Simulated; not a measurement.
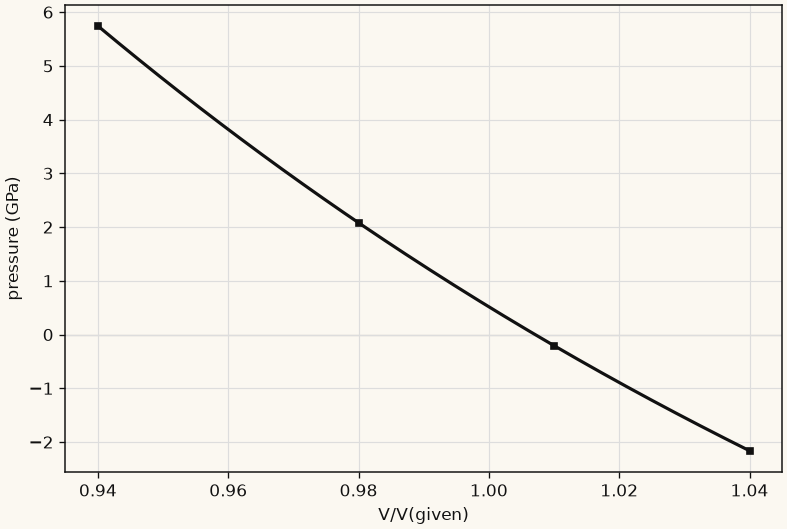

Method: periodic Kohn-Sham DFT of a crystal at fixed atoms, scaled to the stated factor times the given cell; pressure positive in compression. Level: PBEsol.

```tsv
setting	value
method	all-electron PAW
relativity	scalar
k mesh	10×10×10
occupations	Fermi–Dirac
smearing width	0.05 eV
nucleus	Gaussian
```

Cell as given: a = 4.003 Å, b = 4.003 Å, c = 4.003 Å, α = 60.00°, β = 60.00°, γ = 60.00°; 2 atoms.

Caption: Pressure against V/V(given) for AlAs, space group F-43m (No. 216).

V(given) is 22.67 Å³/atom.

The pressure falls from 5.743 GPa at V/V(given) 0.94 to −2.162 GPa at 1.04, and changes sign near 1.01.

Run times: 4 timed runs behind this (inputs of 2 atoms) needed 4.5 to 4.8 s of wall time each, on one thread of Arm Neoverse V2. The hosts were shared, and the program was a development build.
